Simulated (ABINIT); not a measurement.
**Run report: SnPt, geometry relaxation (part 3 of 3)**

SnPt (P6₃/mmc, 4 atoms in the cell); Kohn-Sham DFT of a periodic cell, PBE with D3(BJ), JTH PAW PBE v2.0, no spin polarisation (ABINIT 10.8.3); cutoff 598.65 eV, 5×5×3 k-mesh, fermi-dirac of 0.05 eV. The structure derives from an entry of the Crystallography Open Database.

Output, continued:
```
     iter   Etot(hartree)      deltaE(h)  residm     nres2
 ETOT  1  -193.63692801394    -1.936E+02 1.639E-05 4.469E-03
 ETOT  2  -193.63691844296     9.571E-06 5.243E-06 2.645E-04
 ETOT  3  -193.63691842246     2.050E-08 3.554E-06 4.636E-05
 ETOT  4  -193.63691845552    -3.307E-08 3.287E-06 1.708E-06
 ETOT  5  -193.63691845931    -3.784E-09 2.950E-06 3.157E-07
 ETOT  6  -193.63691845974    -4.300E-10 2.924E-06 7.560E-08
 ETOT  7  -193.63691846006    -3.202E-10 2.761E-06 1.562E-08
 ETOT  8  -193.63691846009    -3.581E-11 2.762E-06 3.788E-09
 ETOT  9  -193.63691846012    -2.404E-11 2.624E-06 1.617E-09
 ETOT 10  -193.63691846012    -1.052E-12 2.633E-06 1.864E-10

 At SCF step   10       nres2   =  1.86E-10 < tolvrs=  1.00E-09 =>converged.

 Cartesian components of stress tensor (hartree/bohr^3)
  sigma(1 1)=  7.01832100E-08  sigma(3 2)=  0.00000000E+00
  sigma(2 2)=  7.01825446E-08  sigma(3 1)=  0.00000000E+00
  sigma(3 3)=  4.33425433E-06  sigma(2 1)=  0.00000000E+00

--- !ResultsGS
iteration_state: {dtset: 1, itime: 5, icycle: 1, }
comment   : Summary of ground state results
lattice_vectors:
- [  7.8084345,   0.0000000,   0.0000000, ]
- [ -3.9042172,   6.7623026,   0.0000000, ]
- [  0.0000000,   0.0000000,  10.3508531, ]
lattice_lengths: [   7.80843,    7.80843,   10.35085, ]
lattice_angles: [ 90.000,  90.000, 120.000, ] # degrees, (23, 13, 12)
lattice_volume:   5.4655607E+02
convergence: {deltae: -1.052E-12, res2:  1.864E-10, residm:  2.633E-06, diffor: null, }
etotal    :  -1.93636918E+02
entropy   :   0.00000000E+00
fermie    :   2.92455422E-01
cartesian_stress_tensor: # hartree/bohr^3
- [  7.01832100E-08,   0.00000000E+00,   0.00000000E+00, ]
- [  0.00000000E+00,   7.01825446E-08,   0.00000000E+00, ]
- [  0.00000000E+00,   0.00000000E+00,   4.33425433E-06, ]
pressure_GPa:  -4.3883E-02
xred      :
- [ -1.6108E-29,  -8.0541E-30,   5.0000E-01, Pt]
- [ -1.6108E-29,  -8.0541E-30,  -1.0614E-32, Pt]
- [  6.6667E-01,   3.3333E-01,   7.5000E-01, Sn]
- [  3.3333E-01,   6.6667E-01,   2.5000E-01, Sn]
cartesian_forces: # hartree/bohr
- [  6.89676076E-29,   3.98184668E-29,  -0.00000000E+00, ]
- [  6.89676076E-29,   3.98184668E-29,  -0.00000000E+00, ]
- [ -4.82773253E-28,  -9.15824737E-28,  -0.00000000E+00, ]
- [  3.44838038E-28,   8.36187803E-28,  -0.00000000E+00, ]
force_length_stats: {min:   7.96369337E-29, max:   1.03528014E-27, mean:   5.24763925E-28, }
...

 Integrated electronic density in atomic spheres:
 ------------------------------------------------
 Atom  Sphere_radius  Integrated_density
    1        2.51622          8.71754869
    2        2.51622          8.71754869
    3        2.51086         11.98128974
    4        2.51086         11.98128974

---OUTPUT-----------------------------------------------------------------------

 Cartesian coordinates (xcart) [bohr]
 -9.43343411188593E-29 -5.44639572378207E-29  5.17542657332126E+00
 -9.43343411188593E-29 -5.44639572378207E-29 -1.09865976517062E-31
  3.90421723429014E+00  2.25410087123269E+00  7.76313985998190E+00
  6.06297644047198E-16  4.50820174246539E+00  2.58771328666063E+00
 Reduced coordinates (xred)
 -1.61081100183135E-29 -8.05405500893965E-30  5.00000000000000E-01
 -1.61081100183135E-29 -8.05405500893965E-30 -1.06141952707250E-32
  6.66666666666666E-01  3.33333333333333E-01  7.50000000000000E-01
  3.33333333333333E-01  6.66666666666666E-01  2.50000000000000E-01
 Cartesian forces (fcart) [Ha/bohr]; max,rms= 9.15825E-28 3.98185E-28 (free atoms)
  6.89676076296497E-29  3.98184668296272E-29 -0.00000000000000E+00
  6.89676076296497E-29  3.98184668296272E-29 -0.00000000000000E+00
 -4.82773253407548E-28 -9.15824737081426E-28 -0.00000000000000E+00
  3.44838038148248E-28  8.36187803422172E-28 -0.00000000000000E+00
 Gradient of E wrt nuclear positions in reduced coordinates (gred)
 -5.38529044630877E-28 -6.23923899176355E-44 -0.00000000000000E+00
 -5.38529044630877E-28 -6.23923899176355E-44 -0.00000000000000E+00
  3.76970331241614E-27  4.30823235704702E-27  0.00000000000000E+00
 -2.69264522315439E-27 -4.30823235704702E-27 -0.00000000000000E+00
 Scale of Primitive Cell (acell) [bohr]
  7.80843446858029E+00  7.80843446868552E+00  1.03508531466425E+01
 Real space primitive translations (rprimd) [bohr]
  7.80843446858029E+00  0.00000000000000E+00  0.00000000000000E+00
 -3.90421723429015E+00  6.76230261369808E+00  0.00000000000000E+00
  0.00000000000000E+00  0.00000000000000E+00  1.03508531466425E+01
 Unitary Cell Volume (ucvol) [Bohr^3]=  5.46556065742676E+02
 Angles (23,13,12)= [degrees]
  9.00000000000000E+01  9.00000000000000E+01  1.19999999999554E+02
 Lengths [Bohr]
  7.80843446858029E+00  7.80843446868552E+00  1.03508531466425E+01
 Stress tensor in cartesian coordinates (strten) [Ha/bohr^3]
  7.01832099554711E-08  0.00000000000000E+00  0.00000000000000E+00
  0.00000000000000E+00  7.01825445571791E-08  0.00000000000000E+00
  0.00000000000000E+00  0.00000000000000E+00  4.33425432511819E-06
 Total energy (etotal) [Ha]= -1.93636918460117E+02

 Difference of energy with previous step (new-old):
           Absolute (Ha)=-1.78897E-06
           Relative     =-9.23877E-09

 At Broyd/MD step   5, gradients are converged :
  max grad (force/stress) = 4.3343E-04 < tolmxf= 5.0000E-04 ha/bohr (free atoms)

================================================================================

 ----iterations are completed or convergence reached----

 Mean square residual over all n,k,spin=   11.015E-09; max=  26.330E-07
 reduced coordinates (array xred) for    4 atoms
      -0.000000000000     -0.000000000000      0.500000000000
      -0.000000000000     -0.000000000000     -0.000000000000
       0.666666666667      0.333333333333      0.750000000000
       0.333333333333      0.666666666667      0.250000000000
 rms dE/dt=  2.2421E-27; max dE/dt=  4.3082E-27; dE/dt below (all hartree)
    1       0.000000000000      0.000000000000      0.000000000000
    2       0.000000000000      0.000000000000      0.000000000000
    3       0.000000000000      0.000000000000      0.000000000000
    4      -0.000000000000     -0.000000000000      0.000000000000

 cartesian coordinates (angstrom) at end:
    1     -0.00000000000000    -0.00000000000000     2.73871779744544
    2     -0.00000000000000    -0.00000000000000    -0.00000000000000
    3      2.06602278539947     1.19281881132372     4.10807669616816
    4      0.00000000000000     2.38563762264743     1.36935889872272

 cartesian forces (hartree/bohr) at end:
    1      0.00000000000000     0.00000000000000    -0.00000000000000
    2      0.00000000000000     0.00000000000000    -0.00000000000000
    3     -0.00000000000000    -0.00000000000000    -0.00000000000000
    4      0.00000000000000     0.00000000000000    -0.00000000000000
 frms,max,avg= 3.9818467E-28 9.1582474E-28   0.000E+00  0.000E+00  0.000E+00 h/b

 cartesian forces (eV/Angstrom) at end:
    1      0.00000000000000     0.00000000000000    -0.00000000000000
    2      0.00000000000000     0.00000000000000    -0.00000000000000
    3     -0.00000000000000    -0.00000000000000    -0.00000000000000
    4      0.00000000000000     0.00000000000000    -0.00000000000000
 frms,max,avg= 2.0475479E-26 4.7093601E-26   0.000E+00  0.000E+00  0.000E+00 e/A
 length scales=  7.808434468580  7.808434468686 10.350853146643 bohr
              =  4.132045570799  4.132045570855  5.477435594891 angstroms
 Fermi (or HOMO) energy (hartree) =   0.29246   Average Vxc (hartree)=  -0.40956
 Eigenvalues (hartree) for nkpt=  10  k points:
 kpt#   1, nband= 29, wtk=  0.01333, kpt=  0.0000  0.0000  0.0000 (reduced coord)
  -0.50318   -0.50318   -0.50135   -0.50131   -0.50131   -0.50075   -0.50075   -0.50073
  -0.49990   -0.49990   -0.12398    0.05446    0.06636    0.08436    0.09645    0.09645
   0.13919    0.13919    0.17294    0.17294    0.21878    0.21878    0.33254    0.35578
   0.35578    0.43084    0.46617    0.48152    0.48152
      occupation numbers for kpt#   1
   2.00000    2.00000    2.00000    2.00000    2.00000    2.00000    2.00000    2.00000
   2.00000    2.00000    2.00000    2.00000    2.00000    2.00000    2.00000    2.00000
   2.00000    2.00000    2.00000    2.00000    2.00000    2.00000    0.00000    0.00000
   0.00000    0.00000    0.00000    0.00000    0.00000
 prteigrs : prtvol=0 or 1, do not print more k-points.

 Fermi (or HOMO) energy (eV) =   7.95812   Average Vxc (eV)= -11.14481
 Eigenvalues (   eV  ) for nkpt=  10  k points:
 kpt#   1, nband= 29, wtk=  0.01333, kpt=  0.0000  0.0000  0.0000 (reduced coord)
 -13.69236  -13.69236  -13.64230  -13.64144  -13.64144  -13.62607  -13.62607  -13.62560
 -13.60286  -13.60286   -3.37358    1.48181    1.80580    2.29564    2.62463    2.62463
   3.78744    3.78744    4.70598    4.70598    5.95328    5.95328    9.04883    9.68121
   9.68121   11.72363   12.68514   13.10292   13.10292
 prteigrs : prtvol=0 or 1, do not print more k-points.

--- !EnergyTerms
iteration_state     : {dtset: 1, itime: 5, icycle: 1, }
comment             : Components of total free energy in Hartree
kinetic             :  3.90164238419614E+01
hartree             :  5.32418857758869E+01
xc                  : -1.94331043649695E+01
Ewald energy        : -1.60369233793948E+02
psp_core            :  1.01196278873265E+01
local_psp           : -1.53149936568316E+02
PAW spherical_terms :  3.70193658921256E+01
VdWaals_dft_d       : -8.10564826993029E-02
internal            : -1.93636027812633E+02
'-kT*entropy'       : -8.74090516612225E-04
total_energy        : -1.93636901903149E+02
total_energy_eV     : -5.26912852916173E+03
...

--- !EnergyTermsDC
iteration_state     : {dtset: 1, itime: 5, icycle: 1, }
comment             : '"Double-counting" decomposition of free energy'
band_energy         : -6.26765116816613E+00
Ewald energy        : -1.60369233793948E+02
psp_core            :  1.01196278873265E+01
xc_dc               : -5.69436015986469E+01
PAW spherical_terms :  1.99058707865328E+01
VdWaals_dft_d       : -8.10564826993029E-02
internal            : -1.93636044369601E+02
'-kT*entropy'       : -8.74090516612225E-04
total_energy_dc     : -1.93636918460117E+02
total_energy_dc_eV  : -5.26912897969979E+03
...

--- !EnergyTermsWithPAWCore
iteration_state     : {dtset: 1, itime: 5, icycle: 1, }
comment             : 'Components of total free energy, including PAW core contributions'
Total energy        : -4.91823219164669E+04
Total energy DC     : -4.91823219330239E+04
Total energy (eV)   : -1.33831915814316E+06
Total energy DC (eV): -1.33831915859370E+06
...

 Cartesian components of stress tensor (hartree/bohr^3)
  sigma(1 1)=  7.01832100E-08  sigma(3 2)=  0.00000000E+00
  sigma(2 2)=  7.01825446E-08  sigma(3 1)=  0.00000000E+00
  sigma(3 3)=  4.33425433E-06  sigma(2 1)=  0.00000000E+00

-Cartesian components of stress tensor (GPa)         [Pressure= -4.3883E-02 GPa]
- sigma(1 1)=  2.06486133E-03  sigma(3 2)=  0.00000000E+00
- sigma(2 2)=  2.06484175E-03  sigma(3 1)=  0.00000000E+00
- sigma(3 3)=  1.27518165E-01  sigma(2 1)=  0.00000000E+00

== END DATASET(S) ==============================================================
================================================================================

 -outvars: echo values of variables after computation  --------
            acell      7.8084344686E+00  7.8084344687E+00  1.0350853147E+01 Bohr
           etotal     -1.9363691846E+02
            fcart      6.8967607630E-29  3.9818466830E-29 -0.0000000000E+00
                       6.8967607630E-29  3.9818466830E-29 -0.0000000000E+00
                      -4.8277325341E-28 -9.1582473708E-28 -0.0000000000E+00
                       3.4483803815E-28  8.3618780342E-28 -0.0000000000E+00
            rprim      1.0000000000E+00  0.0000000000E+00  0.0000000000E+00
                      -4.9999999999E-01  8.6602540379E-01  0.0000000000E+00
                       0.0000000000E+00  0.0000000000E+00  1.0000000000E+00
           strten      7.0183209955E-08  7.0182544557E-08  4.3342543251E-06
                       0.0000000000E+00  0.0000000000E+00  0.0000000000E+00
           xangst     -4.9919583492E-29 -2.8821084966E-29  2.7387177974E+00
                      -4.9919583492E-29 -2.8821084966E-29 -5.8138570987E-32
                       2.0660227854E+00  1.1928188113E+00  4.1080766962E+00
                       3.2083889604E-16  2.3856376226E+00  1.3693588987E+00
             xred     -1.6108110018E-29 -8.0540550089E-30  5.0000000000E-01
                      -1.6108110018E-29 -8.0540550089E-30 -1.0614195271E-32
                       6.6666666667E-01  3.3333333333E-01  7.5000000000E-01
                       3.3333333333E-01  6.6666666667E-01  2.5000000000E-01
 Calculation completed.
```

Trajectory as extended XYZ (Å, eV, eV/Å), 5 frames, from step=0 to step=4:
```
4
Lattice="4.1014 0.0000 0.0000 -2.0507 3.5519 0.0000 0.0000 0.0000 5.4405" Properties=species:S:1:pos:R:3:forces:R:3 step=0 energy=-5269.11293
Pt    0.0000    0.0000    2.7203    0.0000   0.0000   0.0000
Pt    0.0000    0.0000    0.0000    0.0000   0.0000   0.0000
Sn    2.0507    1.1840    4.0804    0.0000   0.0000   0.0000
Sn    0.0000    2.3679    1.3601    0.0000   0.0000   0.0000
4
Lattice="4.1138 0.0000 0.0000 -2.0569 3.5627 0.0000 0.0000 0.0000 5.4587" Properties=species:S:1:pos:R:3:forces:R:3 step=1 energy=-5269.12396
Pt    0.0000    0.0000    2.7293    0.0000   0.0000   0.0000
Pt    0.0000    0.0000    0.0000    0.0000   0.0000   0.0000
Sn    2.0569    1.1876    4.0940    0.0000   0.0000   0.0000
Sn    0.0000    2.3751    1.3647    0.0000   0.0000   0.0000
4
Lattice="4.1293 0.0000 0.0000 -2.0647 3.5761 0.0000 0.0000 0.0000 5.4792" Properties=species:S:1:pos:R:3:forces:R:3 step=2 energy=-5269.12889
Pt    0.0000    0.0000    2.7396    0.0000   0.0000   0.0000
Pt    0.0000    0.0000    0.0000    0.0000   0.0000   0.0000
Sn    2.0647    1.1920    4.1094    0.0000   0.0000   0.0000
Sn    0.0000    2.3841    1.3698    0.0000   0.0000   0.0000
4
Lattice="4.1306 0.0000 0.0000 -2.0653 3.5772 0.0000 0.0000 0.0000 5.4791" Properties=species:S:1:pos:R:3:forces:R:3 step=3 energy=-5269.12893
Pt    0.0000    0.0000    2.7396    0.0000   0.0000   0.0000
Pt    0.0000    0.0000    0.0000    0.0000   0.0000   0.0000
Sn    2.0653    1.1924    4.1093    0.0000   0.0000   0.0000
Sn    0.0000    2.3848    1.3698    0.0000   0.0000   0.0000
4
Lattice="4.1320 0.0000 0.0000 -2.0660 3.5785 0.0000 0.0000 0.0000 5.4774" Properties=species:S:1:pos:R:3:forces:R:3 step=4 energy=-5269.12898
Pt    0.0000    0.0000    2.7387    0.0000   0.0000   0.0000
Pt    0.0000    0.0000    0.0000    0.0000   0.0000   0.0000
Sn    2.0660    1.1928    4.1081    0.0000   0.0000   0.0000
Sn    0.0000    2.3856    1.3694    0.0000   0.0000   0.0000
```

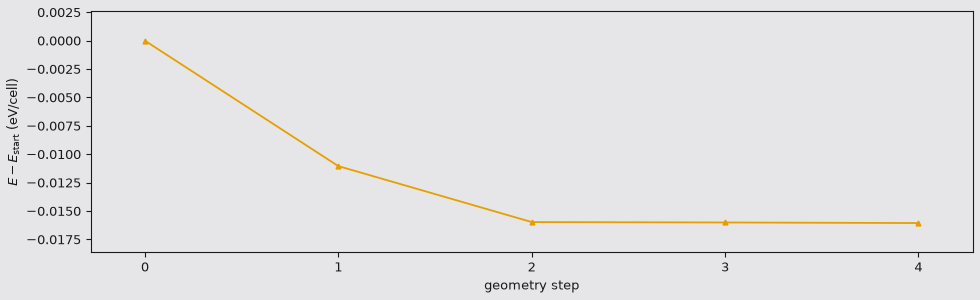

Fig. 1: Progress of the relaxation, step by step (steps are counted from 0).

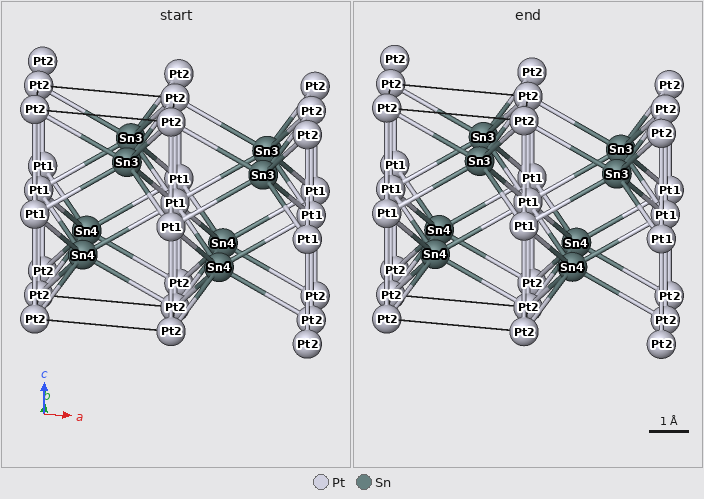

Fig. 2: Before (left) and after (right) the relaxation, at one scale (ball-and-stick view of the cell of the calculation, repeated 2 × 2 × 1, seen at an oblique angle). After 4 geometry steps the energy has fallen by 16.1 meV per cell of the calculation. All forces vanish by symmetry, so only the cell relaxes. The atoms keep their places relative to the cell (all moves are under 0.005 Å). Cell: a = b 4.101 → 4.132 Å (+0.7 %), c 5.441 → 5.477 Å (+0.7 %). Volume +2.2 %. Among the contacts that change: Pt1–Sn3 2.731 → 2.751 Å, Pt1–Pt2 2.720 → 2.739 Å. The space group stays P6_3/mmc (No. 194). (Atoms are counted from 1 in the order of the input.)

This output came from the following input.

Input file:
```
# Pseudopotentials
pp_dirpath "./"
pseudos "Pt.GGA_PBE-JTH.xml, Sn.GGA_PBE-JTH.xml"

# Structure
acell 4.1014 4.1014 5.4405 Angstrom
rprim
     1.0000000000     0.0000000000     0.0000000000
    -0.5000000000     0.8660254038     0.0000000000
     0.0000000000     0.0000000000     1.0000000000
ntypat 2
znucl 78 50
natom 4
typat 1 1 2 2
xred
     0.0000000000     0.0000000000     0.5000000000
     0.0000000000     0.0000000000     0.0000000000
     0.6666666667     0.3333333333     0.7500000000
     0.3333333333     0.6666666667     0.2500000000
chkprim 0
chksymtnons 0
tolsym 1.0e-6

# Plane-wave basis
ecut 22.0
pawecutdg 44.0
pawxcdev 0
pawovlp -1

# k points
kptopt 1
ngkpt 5 5 3
nshiftk 1
shiftk 0.0 0.0 0.0

# Exchange and correlation
ixc 11
vdw_xc 7

# Bands and occupations
nband 29
occopt 3
tsmear 0.00183747

# SCF cycle
nstep 100
tolvrs 1.0e-9

# Output
iomode 3
prtwf 0
prtden 0
prteig 0
prtebands 0
enunit 2

# Relaxation
ionmov 2
ntime 60
tolmxf 0.0005
optcell 2
dilatmx 1.08
ecutsm 0.5
```

Command:
```bash
abinit run.abi > log 2>&1
```

Key numbers:

```tsv
quantity	value
outcome	converged
space group (tolerance 0.01 Å)	P6₃/mmc (194)
electrons treated	48
free energy	−5269.1290 eV
Fermi energy	7.958 eV
gap on the k-point mesh	none (metallic)
pressure	−0.04 GPa
final volume	80.99 Å³
largest force (length of the vector) at the end	under 0.001 eV/Å
final cell	a = 4.132 Å, b = 4.132 Å, c = 5.477 Å, α = 90.00°, β = 90.00°, γ = 120.00°
hardware	1 thread of AMD EPYC (Zen 5), 16 GiB of memory available, shared host
wall time	2 min
peak memory	0.18 GiB
```

Notes:

Spin–orbit coupling is left out, which matters for Pt.
